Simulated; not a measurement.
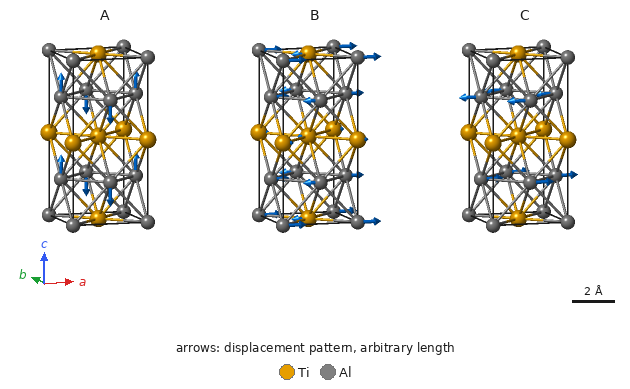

Modes of crystalline Ti3Al5 relaxed at 10 GPa, space group P4/mmm (No. 123), at the zone centre (one member of each degenerate set). Displacements are drawn as blue arrows; their common scale and sign are arbitrary. A ball-and-stick model of the cell of the calculation, seen slightly off an axis.

Level of theory: DFT PBEsol, scalar-relativistic, plane waves, PAW.

The frequencies depend somewhat on the k-mesh and the smearing.

Q: Give the symmetry species and the selection rules of each.

A: A is B₂u, silent by symmetry (neither infrared- nor Raman-active) (315 cm⁻¹). B is E_u, infrared-active by symmetry (385 cm⁻¹). C is E_g, Raman-active by symmetry (219 cm⁻¹). The crystal has a centre of inversion, so no mode is both. In a metal the free carriers screen the infrared response.

Timing: the PBEsol phonon run behind this needed 4.9 min of wall time on 2 threads of Arm Neoverse V2, with a peak memory of 2.2 GiB. The host was shared, so the time is rough. The program was a development build.
